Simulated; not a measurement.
Geometry relaxation, with input and output: W16S33 (charge −2) (part 1 of 5)

- system: W16S33 (defect cell, 49 atoms in the cell, total charge −2)
- method: DFT PBE+D3(BJ), scalar-relativistic, plane waves, PAW, no spin polarisation

The structure derives from a Materials Project entry. It belongs to a series of runs on one base structure; here: S interstitial, charge -2, atoms relaxed at the host's cell.

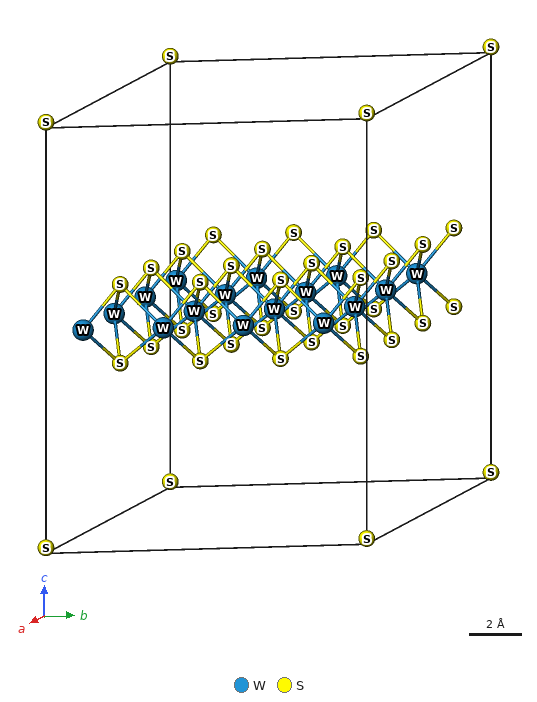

The input geometry (ball-and-stick view of the cell of the calculation, with the vacuum cut short, seen slightly off an axis). An atom can appear more than once, as a periodic image.

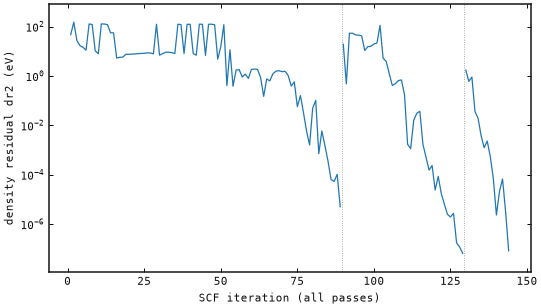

Convergence of the self-consistent field: density residual dr2 against the SCF iteration. The dotted lines part the SCF passes of the relaxation: geometry steps, rejected trials and re-solves on a re-selected basis. The passes take 89, 40 and 15 iterations.

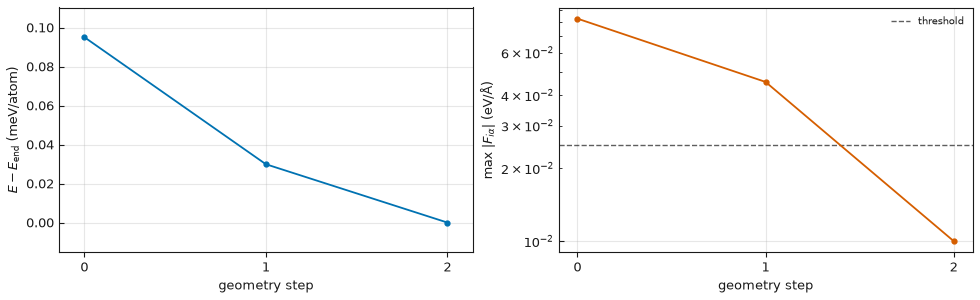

Progress of the relaxation, step by step (the first geometry is step 0 here and step 1 in the log). After 2 geometry steps the energy has fallen by 0.1 meV per atom. The largest force component goes from 0.083 to 0.01 eV/Å. The largest moves, 0.006 Å, are those of S18, S21, S22, S34, S37 and S38. Largest moves by element: S 0.006 Å, W 0.003 Å. The cell doesn't change. (Atoms are counted from 1 in the order of the input.)

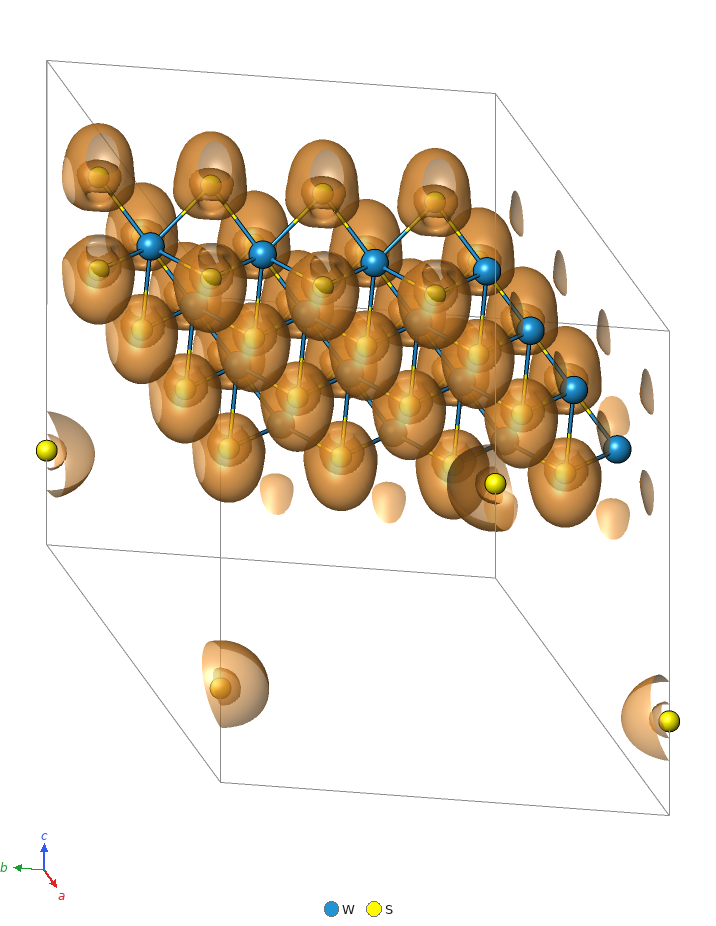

Isosurface of the electron localisation function at 0.75 (orange), seen at an oblique angle. Core shells and regions of very low density are left out. Sticks mark near contacts. Values along some short contacts: W–S (2.41 Å): the ELF is about 0.50 at the midpoint. In a PAW calculation such maps are meaningful between the atoms, not at the nuclei.

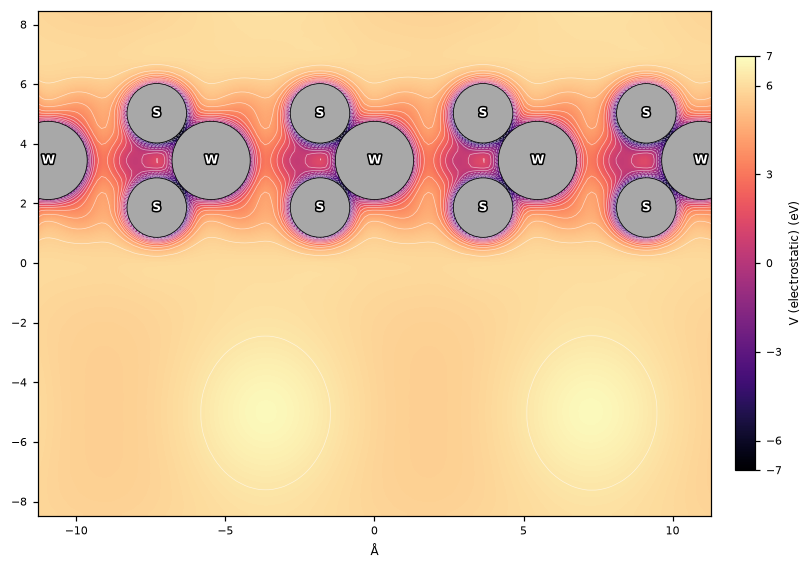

Electrostatic potential (local pseudopotential plus Hartree) felt by an electron on the (110) plane of the calculation cell, a cut from vacuum to vacuum. Grey discs, where drawn, cover atomic cores.

The input and output of the run follow.

## Input
```yaml
crystal:
  lattice:
    - [6.3194333884, -10.9455797038, 0.0]
    - [6.3194333884, 10.9455797038, 0.0]
    - [0.0, 0.0, 16.939467192]
  atoms:
    - { symbol: W, position: [0.666604093, 0.0833979391, 0.0] }
    - { symbol: W, position: [0.4167938461, 0.0833979391, 0.0] }
    - { symbol: W, position: [0.1667389583, 0.0833694791, 0.0] }
    - { symbol: W, position: [0.9166305209, 0.0833694791, 0.0] }
    - { symbol: W, position: [0.6666666667, 0.3333333333, 0.0] }
    - { symbol: W, position: [0.4167938461, 0.333395907, 0.0] }
    - { symbol: W, position: [0.1667487281, 0.3334974562, 0.0] }
    - { symbol: W, position: [0.9166020609, 0.333395907, 0.0] }
    - { symbol: W, position: [0.666604093, 0.5832061539, 0.0] }
    - { symbol: W, position: [0.4166651797, 0.5833348203, 0.0] }
    - { symbol: W, position: [0.1666696406, 0.5833348203, 0.0] }
    - { symbol: W, position: [0.9166020609, 0.5832061539, 0.0] }
    - { symbol: W, position: [0.6665025438, 0.8332512719, 0.0] }
    - { symbol: W, position: [0.4166651797, 0.8333303594, 0.0] }
    - { symbol: W, position: [0.1667487281, 0.8332512719, 0.0] }
    - { symbol: W, position: [0.9166305209, 0.8332610417, 0.0] }
    - { symbol: S, position: [0.83330505, 0.16669495, 0.9068721786] }
    - { symbol: S, position: [0.5833445341, 0.1666890683, 0.906767738] }
    - { symbol: S, position: [0.3333899, 0.16669495, 0.9068721786] }
    - { symbol: S, position: [0.0833720601, 0.1667441202, 0.9069173458] }
    - { symbol: S, position: [0.8333109317, 0.4166554659, 0.906767738] }
    - { symbol: S, position: [0.5833445341, 0.4166554659, 0.906767738] }
    - { symbol: S, position: [0.3333962974, 0.416702337, 0.9068123479] }
    - { symbol: S, position: [0.0833060396, 0.416702337, 0.9068123479] }
    - { symbol: S, position: [0.83330505, 0.6666101, 0.9068721786] }
    - { symbol: S, position: [0.583297663, 0.6666037026, 0.9068123479] }
    - { symbol: S, position: [0.3333333333, 0.6666666667, 0.9067840258] }
    - { symbol: S, position: [0.0833060396, 0.6666037026, 0.9068123479] }
    - { symbol: S, position: [0.8332558798, 0.9166279399, 0.9069173458] }
    - { symbol: S, position: [0.583297663, 0.9166939604, 0.9068123479] }
    - { symbol: S, position: [0.3333962974, 0.9166939604, 0.9068123479] }
    - { symbol: S, position: [0.0833720601, 0.9166279399, 0.9069173458] }
    - { symbol: S, position: [0.83330505, 0.16669495, 0.0931278214] }
    - { symbol: S, position: [0.5833445341, 0.1666890683, 0.093232262] }
    - { symbol: S, position: [0.3333899, 0.16669495, 0.0931278214] }
    - { symbol: S, position: [0.0833720601, 0.1667441202, 0.0930826542] }
    - { symbol: S, position: [0.8333109317, 0.4166554659, 0.093232262] }
    - { symbol: S, position: [0.5833445341, 0.4166554659, 0.093232262] }
    - { symbol: S, position: [0.3333962974, 0.416702337, 0.0931876521] }
    - { symbol: S, position: [0.0833060396, 0.416702337, 0.0931876521] }
    - { symbol: S, position: [0.83330505, 0.6666101, 0.0931278214] }
    - { symbol: S, position: [0.583297663, 0.6666037026, 0.0931876521] }
    - { symbol: S, position: [0.3333333333, 0.6666666667, 0.0932159742] }
    - { symbol: S, position: [0.0833060396, 0.6666037026, 0.0931876521] }
    - { symbol: S, position: [0.8332558798, 0.9166279399, 0.0930826542] }
    - { symbol: S, position: [0.583297663, 0.9166939604, 0.0931876521] }
    - { symbol: S, position: [0.3333962974, 0.9166939604, 0.0931876521] }
    - { symbol: S, position: [0.0833720601, 0.9166279399, 0.0930826542] }
    - { symbol: S, position: [0.0, 0.0, 0.5] }
  host:
    lattice:
      - [3.1597166942, 0.0, 0.0]
      - [-1.5798583471, 2.7363949259, 0.0]
      - [0.0, 0.0, 16.939467192]
    atoms:
      - { symbol: W, position: [0.3333333333, 0.6666666667, 0.0] }
      - { symbol: S, position: [0.6666666667, 0.3333333333, 0.9069626205] }
      - { symbol: S, position: [0.6666666667, 0.3333333333, 0.0930373795] }
total_charge: -2
basis:
  ecutwfc: 420
  xc_grid: 2
kpoints:
  mp_grid: { grid: [2, 2, 2], shift: [0.0, 0.0, 0.0] }
hamiltonian:
  xc: pbe
  dispersion: d3bj
scf:
  occupations: { method: gaussian, width: 0.01 }
output:
  forces: true
  stress: false
  eigenvalues: true
  charged_corrections:
    defect_position: [0.0, 0.0, 0.5]
    epsilon: [[5.6101, 0.0, 0.0], [0.0, 5.6101, 0.0], [0.0, 0.0, 1.4325]]
  write_density: true
  write_potential: true
  elf: true
  volumetric_format: npy
relax:
  adjacent_minimum: "off"
  f_tol: 0.025
  max_steps: 45
```

Command:
```bash
dft run input.yaml --threads 4 --pin off --max-ram 10240MiB --backend cpu --events-out ev --progress --plain --runs-dir out
```

## Log
```
Engine: dft, x86_64-unknown-linux-gnu
Pseudopotentials: kind: paw
Pseudopotential: W, paw, valence charge 14, recommended cutoff 420 eV (normal), W.paw
Pseudopotential: S, paw, valence charge 6, recommended cutoff 420 eV (normal), S.paw
Functional definition: PBE
  parameter kappa = 0.804
  parameter beta = 0.06672455060314922
  exchange = pbe_x(kappa = kappa, mu = beta*pi^2/3)
  correlation = pbe_c(beta = beta)
Crystal: 49 atoms, lattice volume = 2343.401 Å³
Basis set: ecut = 420 eV, 45813 PW (Γ), exchange–correlation on 180×180×240 points (8 copies of the dense FFT grid, shifted against one another)
Bands: 261, of which v1, the nominal top of the filled ones, is band 212 counted from 1 (211 counted from 0)
Symmetry: 12 space group operations
Space group: P-6m2 (ITA 187), of the structure as read, at distance tolerance 1.3e-4 Å
k-points: 4 of 8
Non-local potential: W, projectors of the file, l = 0: 3, l = 1: 2, l = 2: 2, l = 3: 1
Non-local potential: S, projectors of the file, l = 0: 2, l = 1: 2, l = 2: 2
PAW form: soft (Blöchl's): semilocal exchange-correlation on the pseudo side does not see the compensation charge
PAW one-centre angular grid: W, 590 points (default); XC on 64 Gauss nodes
PAW one-centre angular grid: S, 110 points (default); XC on 64 Gauss nodes
Initial density: superposition of atomic densities (neutral atoms scaled as one to the charged cell's electrons: chi_scale 0, normalization atom), corrected by the library's trained network
Initial wavefunctions: pseudopotential atomic-orbital guess
Functional: x = pbe(κ = 0.804, μ = 0.2195149727645171), c = pbe(β = 0.06672455060314922)
SCF iter   1: F=—  HF=-195984.946829 eV  |F-HF|=—  |Δ(HF+E_count)|=         —  Δρ=1.68e-2  dr2=4.70e1  ethr=1.77e-3  ⟨swp⟩=8.5  Hψ=4696  notcnv=0  defer=60
preconditioner: auto → Resta (q_TF=auto, 2.052 Å⁻¹)  ε∞=3.5  [insulator: Δε(μ)=1.850 eV  Ē_g=8.423 eV  σ=0.010 eV  W_gap=1.00  n_scr=328 (ndim 8)  ℏωp=13.2 eV  f_vac=0.592  D(μ)=0.00/eV (n_scr^D=0)  ε∞_Penn≈3.5  vacuum switching on, ρ_ref=5.1e-3 e/Å³]
SCF iter   2: F=—  HF=-195978.148775 eV  |F-HF|=—  |Δ(HF+E_count)|=    6.80e0  Δρ=3.09e-2  dr2=1.53e2  ethr=1.77e-3  ⟨swp⟩=4.2  Hψ=2247  notcnv=0  defer=150  recentre
preconditioner: auto → LDOS  [metal: Δε(μ)=0.004 eV  Ē_g=8.199 eV  σ=0.010 eV  W_gap=0.20  n_scr=328 (ndim 8)  ℏωp=13.2 eV  f_vac=0.585  D(μ)=317.91/eV (n_scr^D=4790)  β→1.0]
SCF iter   3: F=—  HF=-195981.463396 eV  |F-HF|=—  |Δ(HF+E_count)|=    3.31e0  Δρ=1.27e-2  dr2=2.74e1  ethr=1.77e-3  ⟨swp⟩=3.0  Hψ=2432  notcnv=0  defer=164
SCF iter   4: F=—  HF=-195977.021432 eV  |F-HF|=—  |Δ(HF+E_count)|=    4.44e0  Δρ=9.15e-3  dr2=1.70e1  ethr=1.77e-3  ⟨swp⟩=2.5  Hψ=1716  notcnv=0  defer=155
SCF iter   5: F=—  HF=-195975.303839 eV  |F-HF|=—  |Δ(HF+E_count)|=    1.72e0  Δρ=8.69e-3  dr2=1.46e1  ethr=1.77e-3  ⟨swp⟩=2.2  Hψ=1235  notcnv=0  defer=152
SCF iter   6: F=—  HF=-195973.418294 eV  |F-HF|=—  |Δ(HF+E_count)|=    1.89e0  Δρ=7.48e-3  dr2=1.11e1  ethr=1.77e-3  ⟨swp⟩=2.5  Hψ=1838  notcnv=0  defer=155
SCF iter   7: F=—  HF=-195975.537971 eV  |F-HF|=—  |Δ(HF+E_count)|=    2.12e0  Δρ=2.58e-2  dr2=1.28e2  ethr=1.77e-3  ⟨swp⟩=2.0  Hψ=1208  notcnv=0  defer=168  recentre
SCF iter   8: F=—  HF=-195972.050505 eV  |F-HF|=—  |Δ(HF+E_count)|=    3.49e0  Δρ=2.52e-2  dr2=1.22e2  ethr=1.77e-3  ⟨swp⟩=1.8  Hψ=1208  notcnv=0  defer=156
SCF iter   9: F=—  HF=-195973.674648 eV  |F-HF|=—  |Δ(HF+E_count)|=    1.62e0  Δρ=7.23e-3  dr2=1.05e1  ethr=1.77e-3  ⟨swp⟩=2.0  Hψ=1054  notcnv=0  defer=156
SCF iter  10: F=—  HF=-195972.267811 eV  |F-HF|=—  |Δ(HF+E_count)|=    1.41e0  Δρ=6.20e-3  dr2=7.89e0  ethr=1.77e-3  ⟨swp⟩=1.0  Hψ=1204  notcnv=0  defer=156
SCF iter  11: F=—  HF=-195976.340384 eV  |F-HF|=—  |Δ(HF+E_count)|=    4.07e0  Δρ=2.55e-2  dr2=1.29e2  ethr=1.77e-3  ⟨swp⟩=1.0  Hψ=1204  notcnv=0  defer=156  recentre
SCF iter  12: F=—  HF=-195974.363598 eV  |F-HF|=—  |Δ(HF+E_count)|=    1.98e0  Δρ=2.55e-2  dr2=1.27e2  ethr=1.77e-3  ⟨swp⟩=1.0  Hψ=1036  notcnv=0  defer=156
SCF iter  13: F=—  HF=-195969.278556 eV  |F-HF|=—  |Δ(HF+E_count)|=    5.09e0  Δρ=2.51e-2  dr2=1.20e2  ethr=1.77e-3  ⟨swp⟩=1.0  Hψ=876  notcnv=0  defer=156
SCF iter  14: F=—  HF=-195970.150630 eV  |F-HF|=—  |Δ(HF+E_count)|=   8.72e-1  Δρ=1.72e-2  dr2=5.62e1  ethr=1.77e-3  ⟨swp⟩=1.0  Hψ=1036  notcnv=0  defer=156
SCF iter  15: F=—  HF=-195970.167064 eV  |F-HF|=—  |Δ(HF+E_count)|=   1.64e-2  Δρ=1.71e-2  dr2=5.61e1  ethr=1.77e-3  ⟨swp⟩=1.0  Hψ=870  notcnv=0  defer=156
SCF iter  16: F=—  HF=-195971.207154 eV  |F-HF|=—  |Δ(HF+E_count)|=    1.04e0  Δρ=5.25e-3  dr2=5.33e0  ethr=1.77e-3  ⟨swp⟩=1.2  Hψ=1172  notcnv=0  defer=156
SCF iter  17: F=—  HF=-195971.434273 eV  |F-HF|=—  |Δ(HF+E_count)|=   2.27e-1  Δρ=5.50e-3  dr2=5.72e0  ethr=1.26e-3  ⟨swp⟩=1.0  Hψ=873  notcnv=0  defer=158
SCF iter  18: F=—  HF=-195971.505166 eV  |F-HF|=—  |Δ(HF+E_count)|=   7.09e-2  Δρ=5.52e-3  dr2=5.81e0  ethr=1.26e-3  ⟨swp⟩=1.2  Hψ=1122  notcnv=0  defer=156
SCF iter  19: F=—  HF=-195972.078224 eV  |F-HF|=—  |Δ(HF+E_count)|=   5.73e-1  Δρ=6.30e-3  dr2=7.59e0  ethr=1.26e-3  ⟨swp⟩=1.2  Hψ=1189  notcnv=0  defer=154
SCF iter  20: F=—  HF=-195972.088734 eV  |F-HF|=—  |Δ(HF+E_count)|=   1.05e-2  Δρ=6.30e-3  dr2=7.61e0  ethr=1.26e-3  ⟨swp⟩=1.0  Hψ=890  notcnv=0  defer=154
SCF iter  21: F=—  HF=-195972.114838 eV  |F-HF|=—  |Δ(HF+E_count)|=   2.61e-2  Δρ=6.30e-3  dr2=7.69e0  ethr=1.26e-3  ⟨swp⟩=1.0  Hψ=890  notcnv=0  defer=154
SCF iter  22: F=—  HF=-195972.161908 eV  |F-HF|=—  |Δ(HF+E_count)|=   4.71e-2  Δρ=6.39e-3  dr2=7.82e0  ethr=1.26e-3  ⟨swp⟩=1.0  Hψ=890  notcnv=0  defer=154
SCF iter  23: F=—  HF=-195972.247545 eV  |F-HF|=—  |Δ(HF+E_count)|=   8.56e-2  Δρ=6.52e-3  dr2=8.02e0  ethr=1.26e-3  ⟨swp⟩=1.0  Hψ=890  notcnv=0  defer=154
SCF iter  24: F=—  HF=-195972.324636 eV  |F-HF|=—  |Δ(HF+E_count)|=   7.71e-2  Δρ=6.60e-3  dr2=8.17e0  ethr=1.26e-3  ⟨swp⟩=1.0  Hψ=1204  notcnv=0  defer=154
SCF iter  25: F=—  HF=-195972.408398 eV  |F-HF|=—  |Δ(HF+E_count)|=   8.38e-2  Δρ=6.63e-3  dr2=8.31e0  ethr=1.26e-3  ⟨swp⟩=1.0  Hψ=888  notcnv=0  defer=154
SCF iter  26: F=—  HF=-195972.619570 eV  |F-HF|=—  |Δ(HF+E_count)|=   2.11e-1  Δρ=6.77e-3  dr2=8.70e0  ethr=1.26e-3  ⟨swp⟩=1.0  Hψ=888  notcnv=0  defer=154
SCF iter  27: F=—  HF=-195972.549222 eV  |F-HF|=—  |Δ(HF+E_count)|=   7.03e-2  Δρ=6.65e-3  dr2=8.50e0  ethr=1.26e-3  ⟨swp⟩=1.0  Hψ=1204  notcnv=0  defer=154
SCF iter  28: F=—  HF=-195972.309341 eV  |F-HF|=—  |Δ(HF+E_count)|=   2.40e-1  Δρ=6.37e-3  dr2=7.92e0  ethr=1.26e-3  ⟨swp⟩=1.0  Hψ=888  notcnv=0  defer=154
SCF iter  29: F=—  HF=-195972.056794 eV  |F-HF|=—  |Δ(HF+E_count)|=   2.53e-1  Δρ=2.56e-2  dr2=1.25e2  ethr=1.26e-3  ⟨swp⟩=1.0  Hψ=1204  notcnv=0  defer=154  recentre
SCF iter  30: F=—  HF=-195971.859877 eV  |F-HF|=—  |Δ(HF+E_count)|=   1.97e-1  Δρ=5.99e-3  dr2=6.98e0  ethr=1.26e-3  ⟨swp⟩=1.0  Hψ=1042  notcnv=0  defer=154
SCF iter  31: F=—  HF=-195972.305895 eV  |F-HF|=—  |Δ(HF+E_count)|=   4.46e-1  Δρ=6.47e-3  dr2=8.05e0  ethr=1.26e-3  ⟨swp⟩=1.0  Hψ=888  notcnv=0  defer=154
SCF iter  32: F=—  HF=-195972.880819 eV  |F-HF|=—  |Δ(HF+E_count)|=   5.75e-1  Δρ=6.83e-3  dr2=9.17e0  ethr=1.26e-3  ⟨swp⟩=1.0  Hψ=1204  notcnv=0  defer=154
SCF iter  33: F=—  HF=-195972.929394 eV  |F-HF|=—  |Δ(HF+E_count)|=   4.86e-2  Δρ=6.87e-3  dr2=9.22e0  ethr=1.26e-3  ⟨swp⟩=1.0  Hψ=888  notcnv=0  defer=154
SCF iter  34: F=—  HF=-195972.725585 eV  |F-HF|=—  |Δ(HF+E_count)|=   2.04e-1  Δρ=6.66e-3  dr2=8.84e0  ethr=1.26e-3  ⟨swp⟩=1.0  Hψ=888  notcnv=0  defer=154
SCF iter  35: F=—  HF=-195972.360419 eV  |F-HF|=—  |Δ(HF+E_count)|=   3.65e-1  Δρ=6.35e-3  dr2=8.13e0  ethr=1.26e-3  ⟨swp⟩=1.0  Hψ=1204  notcnv=0  defer=154
SCF iter  36: F=—  HF=-195973.143257 eV  |F-HF|=—  |Δ(HF+E_count)|=   7.83e-1  Δρ=2.54e-2  dr2=1.25e2  ethr=1.26e-3  ⟨swp⟩=2.0  Hψ=900  notcnv=0  defer=154  recentre
SCF iter  37: F=—  HF=-195971.993651 eV  |F-HF|=—  |Δ(HF+E_count)|=    1.15e0  Δρ=2.50e-2  dr2=1.21e2  ethr=1.26e-3  ⟨swp⟩=1.0  Hψ=1204  notcnv=0  defer=154
SCF iter  38: F=—  HF=-195972.351973 eV  |F-HF|=—  |Δ(HF+E_count)|=   3.58e-1  Δρ=6.42e-3  dr2=8.14e0  ethr=1.26e-3  ⟨swp⟩=1.5  Hψ=894  notcnv=0  defer=154
SCF iter  39: F=—  HF=-195972.224168 eV  |F-HF|=—  |Δ(HF+E_count)|=   1.28e-1  Δρ=2.52e-2  dr2=1.24e2  ethr=1.26e-3  ⟨swp⟩=1.0  Hψ=1204  notcnv=0  defer=154  recentre
SCF iter  40: F=—  HF=-195972.364966 eV  |F-HF|=—  |Δ(HF+E_count)|=   1.41e-1  Δρ=2.52e-2  dr2=1.24e2  ethr=1.26e-3  ⟨swp⟩=1.2  Hψ=1206  notcnv=0  defer=152
SCF iter  41: F=—  HF=-195972.328126 eV  |F-HF|=—  |Δ(HF+E_count)|=   3.68e-2  Δρ=6.44e-3  dr2=8.12e0  ethr=1.26e-3  ⟨swp⟩=1.5  Hψ=898  notcnv=0  defer=152
SCF iter  42: F=—  HF=-195971.865695 eV  |F-HF|=—  |Δ(HF+E_count)|=   4.62e-1  Δρ=5.96e-3  dr2=6.99e0  ethr=1.26e-3  ⟨swp⟩=1.0  Hψ=1204  notcnv=0  defer=152
SCF iter  43: F=—  HF=-195973.582095 eV  |F-HF|=—  |Δ(HF+E_count)|=    1.72e0  Δρ=2.53e-2  dr2=1.26e2  ethr=1.26e-3  ⟨swp⟩=1.0  Hψ=888  notcnv=0  defer=152  recentre
SCF iter  44: F=—  HF=-195972.632518 eV  |F-HF|=—  |Δ(HF+E_count)|=   9.50e-1  Δρ=2.52e-2  dr2=1.24e2  ethr=1.26e-3  ⟨swp⟩=1.0  Hψ=1042  notcnv=0  defer=152
```
